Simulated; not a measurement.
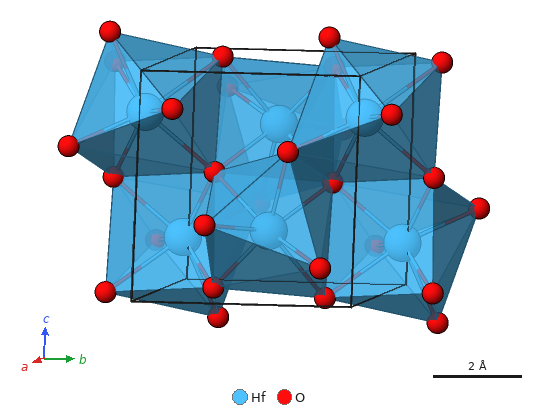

Polyhedral model, viewed slightly off an axis. The wireframe shows the conventional unit cell. Some atoms of the next cells are drawn as well.

HfO₂, space group P2_1/c (No. 14), a = 5.114 Å, b = 5.181 Å, c = 5.295 Å, α = 90.00°, β = 99.46°, γ = 90.00°. The initial geometry was a structure listed in the Materials Project. Earlier steps of the study, as a rule a relaxation of our own, may have changed the cell and positions, so they can lie some per cent off the listed ones. It went into a calculation with the program.

This one geometry was computed with an electronic-structure code (DFT, plane waves, PAW) at five levels of theory: r2SCAN, PBE, HSE06, PBE0 and PBE with spin-orbit coupling. It was relaxed beforehand with r2SCAN.

**Which level gives the highest pressure at this volume, and what does that say about its equilibrium volume?**

Highest: PBE (5.6 GPa) and PBE with spin-orbit coupling (5.3 GPa), which points to the largest equilibrium volume. Lowest, with the smallest volume: r2SCAN (0.0 GPa), HSE06 (0.0 GPa) and PBE0 (0.1 GPa). Levels within 0.5 GPa of each other can't be told apart.

**How does the band gap change with the level of theory?**

PBE with spin-orbit coupling: a gap of 4.09 eV, indirect; PBE: a gap of 4.09 eV, indirect; r2SCAN: a gap of 4.60 eV, indirect; HSE06: a gap of 5.69 eV, indirect; PBE0: a gap of 6.45 eV, indirect.

**Collect the results in a table.**

| level | cutoff (eV) | k-mesh of the run's cell | gap (eV) | pressure (GPa) |
| --- | --- | --- | --- | --- |
| r2SCAN | 500 | 6×6×6 | 4.60 | 0.0 |
| PBE | 420 | 6×6×6 | 4.09 | 5.6 |
| HSE06 | 420 | 4×4×4 | 5.69 | 0.0 |
| PBE0 | 420 | 4×4×4 | 6.45 | 0.1 |
| PBE with spin-orbit coupling | 420 | 6×6×6 | 4.09 | 5.3 |

Gaps are taken on the k-mesh, the band path or extra points of each run.

Timing: 5 timed runs behind this (inputs of 12 atoms) took 9.7 s to 1.7 min of wall time each (median 25 s), on one NVIDIA H100 GPU, with 2 threads of AMD EPYC 7R13 (Zen 3). Among them: PBE band structure, 9.7 s; r2SCAN single point, 14 s; PBE0 single point, 91 s; HSE06 single point, 1.7 min. The times give a sense of scale, and aren't a controlled comparison. The hosts were shared, so the times are rough. The program was a development build.
